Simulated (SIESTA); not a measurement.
## Energy of Ag along an even scaling of the cell

System: Ag (Fm-3m, 1 atom in the cell).
Method: Kohn-Sham DFT of a periodic cell, PBEsol, PseudoDojo 0.4 standard, converted to PSML, no spin polarisation (SIESTA 5.4.2).

The 7 runs differ only in the geometry, by an even scaling of the cell at fixed fractional positions. The structure derives from an entry of the Crystallography Open Database.

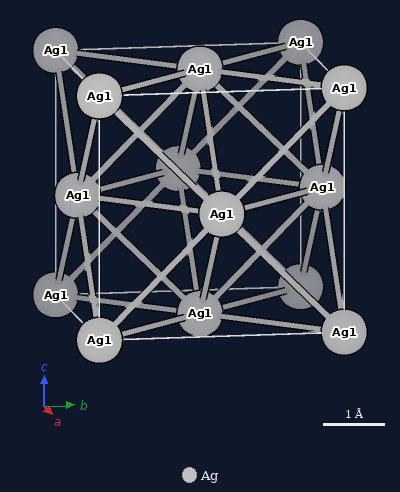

Figure 1. The structure of run 4 (ball-and-stick view of the cell 4 times as large as that of the calculation, set on its symmetry axes, seen slightly off an axis; atoms are numbered from 1 in the order of the input).

### Input of run 4
```
SystemName                      Silver
SystemLabel                     Ag
NumberOfSpecies                 1
NumberOfAtoms                   1
%block ChemicalSpeciesLabel
  1  47 Ag
%endblock ChemicalSpeciesLabel

LatticeConstant                 1.0 Ang
%block LatticeVectors
     0.0000000000     2.0427500000     2.0427500000
     2.0427500000     0.0000000000     2.0427500000
     2.0427500000     2.0427500000     0.0000000000
%endblock LatticeVectors
AtomicCoordinatesFormat         Fractional
%block AtomicCoordinatesAndAtomicSpecies
     0.0000000000     0.0000000000     0.0000000000  1  Ag
%endblock AtomicCoordinatesAndAtomicSpecies

%block kgrid.MonkhorstPack
   11   0   0  0.0
    0  11   0  0.0
    0   0  11  0.0
%endblock kgrid.MonkhorstPack
XC.Functional                   GGA
XC.Authors                      PBEsol
PAO.BasisSize                   DZP
PAO.EnergyShift                 0.003 Ry
Mesh.Cutoff                     800 Ry
OccupationFunction              FD
ElectronicTemperature           0.05 eV
MaxSCFIterations                120
SCF.MustConverge                false
SCF.Mixer.Method                Pulay
SCF.Mixer.Weight                0.25
SCF.Mixer.History               8
SCF.DM.Tolerance                5.0e-05
SCF.H.Tolerance                 1.0e-03 eV
WriteForces                     true
Charge.Mulliken                 end
%block PAO.Basis
  Ag 5
  n=4 0 2
    2.721 0.000
  n=5 0 2
    7.906 0.000
  n=4 1 2
    3.101 0.000
  n=5 1 1
    7.906
  n=4 2 2
    5.119 0.000
%endblock PAO.Basis
```

Command:
```bash
siesta < Ag.fdf > Ag.out 2>&1
```

Lattice vectors (Å) and fractional positions of run 4:
```
   0.000000    2.042750    2.042750
   2.042750    0.000000    2.042750
   2.042750    2.042750    0.000000
Ag  0.000000  0.000000  0.000000
```

Run 3 differs from it as follows:
```diff
-     0.0000000000     2.0427500000     2.0427500000
-     2.0427500000     0.0000000000     2.0427500000
-     2.0427500000     2.0427500000     0.0000000000
+     0.0000000000     2.0290398554     2.0290398554
+     2.0290398554     0.0000000000     2.0290398554
+     2.0290398554     2.0290398554     0.0000000000
```

### Results, with one run withheld

| run | volume per atom (Å³) | free energy per atom, from the lowest run given (meV) | pressure (GPa) |
| --- | --- | --- | --- |
| 1 | 16.025 | 8.56 | 5.60 |
| 2 | 16.366 | 0.00 | 2.47 |
| 3 | 16.707 | ? | ? |
| 4 | 17.048 | 0.80 | −2.67 |
| 5 | 17.389 | 8.57 | −4.58 |
| 6 | 17.730 | 20.27 | −6.35 |
| 7 | 18.071 | 35.49 | −7.91 |

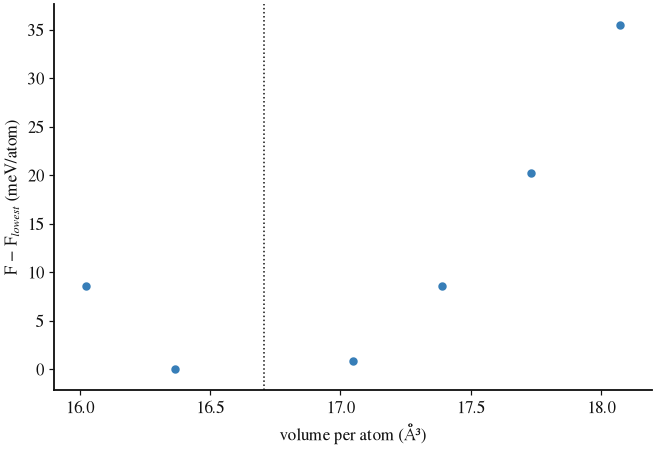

Figure 2. Free energy per atom of the runs given; the dotted line marks run 3.

Fit the runs given and predict run 3.

A cubic polynomial in V^(−2/3) (the Birch–Murnaghan form), fitted to the 6 runs given, misses them by at most 0.03 meV per atom. With x = V^(−2/3) − 0.15078 Å⁻², it reads F = 1.3384 − 2973.5 x + 5.9321e+05 x² + 4.5006e+06 x³ (meV per atom). At run 3 it gives −2.29 meV per atom, and the run itself gives −2.52. The slope of the fit gives a pressure −dF/dV of −0.25 GPa there, and the run prints −0.08 GPa. The two needn't agree exactly: the fit is approximate, and the printed stress carries an error of its own. The fit has its minimum at 16.674 Å³ per atom, where V d²F/dV² gives 126 GPa: the bulk modulus at this level, since symmetry fixes the shape and the positions.

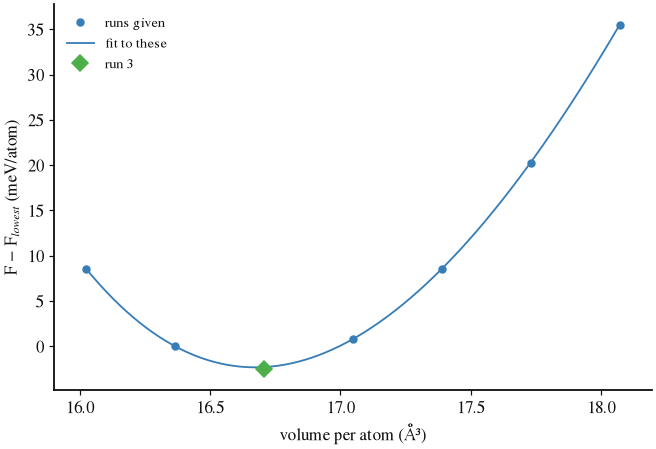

Figure 3. The fit and the withheld run.

### Some lines of the output (run 3)
```
[...]
outcell: Cell volume (Ang**3)        :     16.7071
stepf: Fermi-Dirac step function
siesta: Etot    =     -4212.934191
siesta: FreeEng =     -4212.936869
        iscf     Eharris(eV)        E_KS(eV)     FreeEng(eV)     dDmax    Ef(eV) dHmax(eV)
siesta: E_KS(eV) =            -4214.6666
siesta: E_KS - E_eggbox =     -4214.6666
siesta: Etot    =     -4214.666648
siesta: FreeEng =     -4214.668863
siesta:         Fermi =      -2.989867
siesta: Cell volume =         16.707125 Ang**3
    Orbital volume contribution        =           1.060520 eV
```

Notes: Points of doubt noted for this run: mulliken charges of long orbitals. With a small basis of atomic orbitals these values can differ much from converged plane-wave results.

Cost: 7 timed runs behind this (PBEsol single point) needed 30 to 36 s of wall time each (median 31 s), on one thread of Intel Xeon Platinum 8259CL (Skylake/Cascade Lake). The hosts were shared, so the times are rough.
